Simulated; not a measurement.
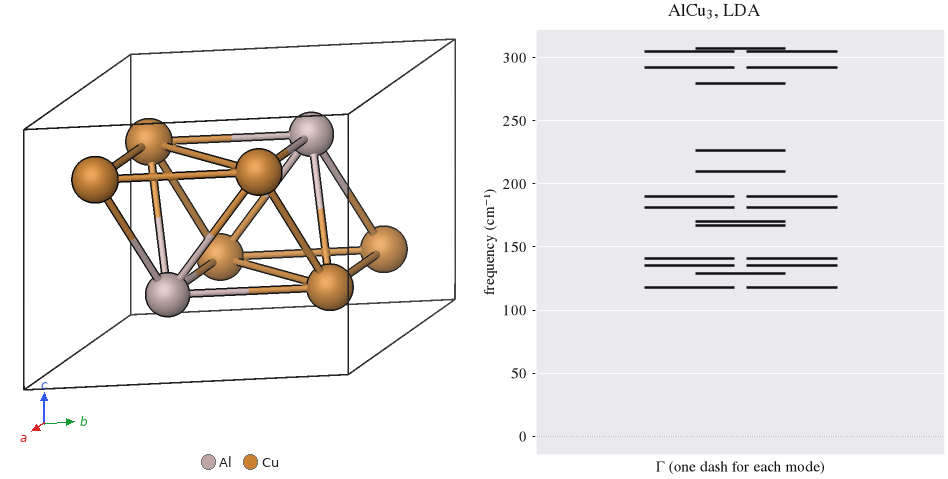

The figure shows the zone-centre optical phonon frequencies (the three acoustic modes are left out) for AlCu₃, space group P6_3/mmc (No. 194). The conventional cell is drawn beside the plot.

The given structure:
```
Al Cu
1.0
     5.11799    0.00000    0.00000
    -2.55900    4.43231    0.00000
     0.00000    0.00000    4.15360
Al Cu
2 6
Cartesian
  2.5590 1.4774 1.0384
  0.0000 2.9549 3.1152
  1.2673 0.7317 3.1152
  3.8507 0.7317 3.1152
  2.5590 2.9690 3.1152
  1.2917 3.7006 1.0384
  -1.2917 3.7006 1.0384
  0.0000 1.4633 1.0384
```

How it was computed, with an electronic-structure code: harmonic phonon frequencies at the zone centre with atoms at rest in the given cell, without the long-range term of polar modes, the three translations left out, imaginary frequencies are negative; plane waves with PAW datasets, Γ-centred k mesh. Level: LDA, no spin polarisation.

```tsv
setting	value
wave cutoff	420 eV
k mesh	12×12×8
occupations	Fermi–Dirac
smearing width	0.15 eV
volume relative to the relaxed cell	1.02
phonon method	linear response
```

Question: Is the structure dynamically stable by these modes?

Answer: No frequency is imaginary, so the structure is stable to these displacements (zone-boundary modes weren't tested here).

Question: Where does the highest mode lie?

Answer: The highest mode lies at 307.2 cm⁻¹.

Caveats: metal sensitive to the k mesh.

Cost: the LDA phonon run behind this took 22 min on 2 threads of virtual AMD Turin (Zen 5), with a peak memory of 5.2 GiB. Launch command: `dft run input.yaml --threads 2 --pin off --max-ram 6144MiB --backend cpu --events-out ev --progress --plain --runs-dir out`. The host was shared, and the program was a development build.
